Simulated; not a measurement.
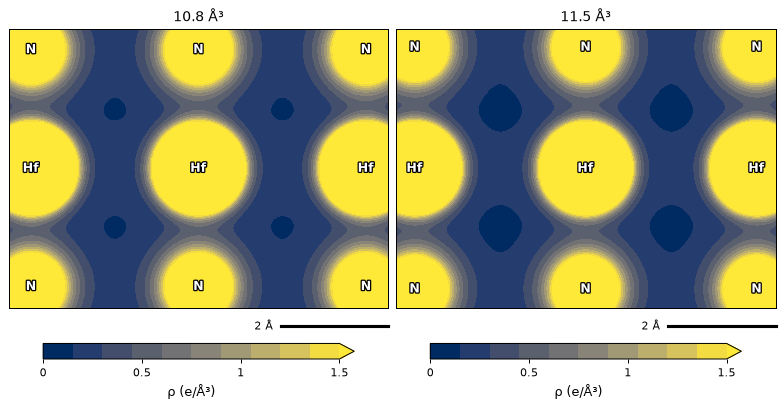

HfN. The valence pseudo-density of cells scaled evenly to different volumes (given per atom above each panel), on the (11̄0) plane of each (indices in the axes of the cell below), at one length scale and on one colour scale.

Computed without spin polarisation.

Method: DFT, PBE, PAW with the program's default frozen-core files, scalar-relativistic.

In a PAW calculation such maps are meaningful between the atoms, not at the nuclei.

The largest cell:

```
Hf N
1.0
     0.00000    2.25900    2.25900
     2.25900    0.00000    2.25900
     2.25900    2.25900    0.00000
Hf N
1 1
Cartesian
  0.0000 0.0000 0.0000
  2.2590 2.2590 2.2590
```

| volume (Å³/atom) | Hf–N contact in the plane (Å) | ρ at its midpoint (e/Å³) | pressure (GPa) | 
| --- | --- | --- | --- |
| 10.84 | 2.213 | 0.572 | 25.6 | 
| 11.30 | 2.244 | ? | ? | 
| 11.53 | 2.259 | 0.512 | 5.4 | 

Estimate the missing row, and compare with the calculation.

Answer. Over the known rows ln ρ falls by 2.41 per Å of Hf–N distance (the line through the two), which gives 0.531 e/Å³ at 2.244 Å; the calculation gives 0.531 e/Å³. For the pressure, a straight line in volume between the neighbouring rows gives 12.1 GPa; the calculation gives 11.5, lower because pressure rises ever faster on compression.

Cost: 3 timed runs behind this (inputs of 2 atoms) took 2.3 to 9.2 s of wall time each, on one thread of Intel Xeon 6975P-C (Granite Rapids). Launch command: `dft run input.yaml --threads 1 --pin off --max-ram 3072MiB --backend cpu --events-out ev --progress --plain --runs-dir out`. The hosts were shared, and the program was a development build.
